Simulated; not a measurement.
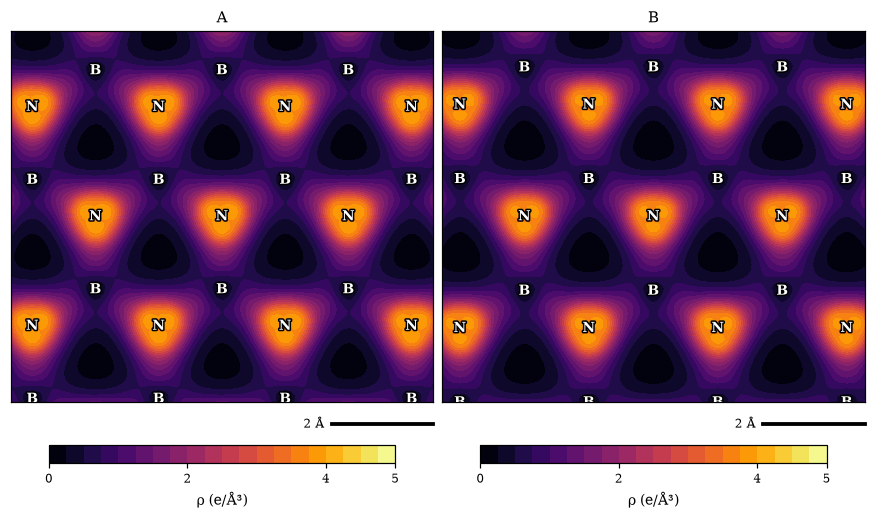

BN. The valence pseudo-density of two cells that differ in size, on the (001) plane of each (indices in the axes of the calculation cell), at one length scale and on one colour scale: B has 9.5 Å³ an atom and A 9.0.

Theory: Kohn-Sham DFT of a periodic cell, BLYP with D4, built-in PAW.

The density is the valence pseudo-density of a PAW calculation; it isn't the true density close to the nuclei.

The larger cell:

```
N B
1.0
     2.54724    0.00000    0.00000
    -1.27362    2.20597    0.00000
     0.00000    0.00000    6.76584
N B
2 2
Direct
  0.66667 0.33333 0.25000
  0.33333 0.66667 0.75000
  0.66667 0.33333 0.75000
  0.33333 0.66667 0.25000
```

The smaller cell: a = 2.498 Å, b = 2.498 Å, c = 6.636 Å, α = 90.00°, β = 90.00°, γ = 120.00°.

**What does the compression do to the bonding and the properties?**

From the larger cell to the smaller, the shortest B–N contact goes from 1.47 to 1.44 Å, and the density at its midpoint from 1.7 to 1.8 e/Å³; the pressure goes from −11 to 2.1 GPa; the Kohn–Sham gap goes from 4.3 eV to 4.4 eV.

Two timed runs behind this (BLYP+D4 single point; inputs of 4 atoms) needed 1.5 s of wall time each, on 2 threads of Arm Neoverse V1. Launch command: `dft run input.yaml --threads 2 --pin off --max-ram 5120MiB --backend cpu --events-out ev --progress --plain --runs-dir out`. The hosts were shared, so the times are rough. The program was a development build.
